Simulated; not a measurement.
RhO2, space group P4_2/mnm (No. 136), a = 4.489 Å, b = 4.489 Å, c = 3.090 Å, α = 90.00°, β = 90.00°, γ = 90.00°

```csv
site,Wyckoff,x,y,z
O,4f,0.3070,0.3070,0.0000
Rh,2a,0.0000,0.0000,0.0000
```

The structure is the input geometry of an electronic-structure calculation and need not be at equilibrium.

Question: Describe the coordination of Rh.

Answer: RhO6: a slightly distorted octahedron (coordination number 6, S = 0.88; next best trigonal prism, S = 15.9). Bonds: 2 × Rh–O 1.95 Å and 4 × Rh–O 1.97 Å. The next neighbour, not counted, lies at 3.09 Å.

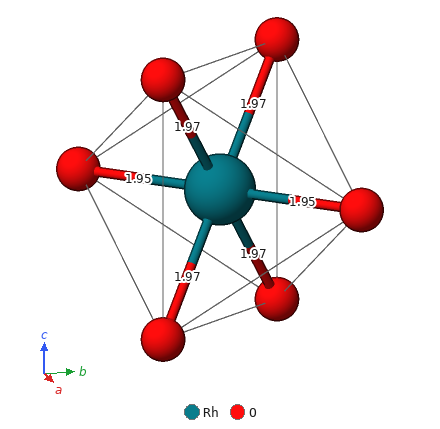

The polyhedron about Rh. Shape measures S are computed against regular polyhedra or, for capped shapes, the nearer of the equal-edge and equal-bond forms.

Time and hardware: the calculation behind this (6 atoms in its input) needed 9.1 s (wall time) on 2 threads (processor not recorded). The program was a development build.
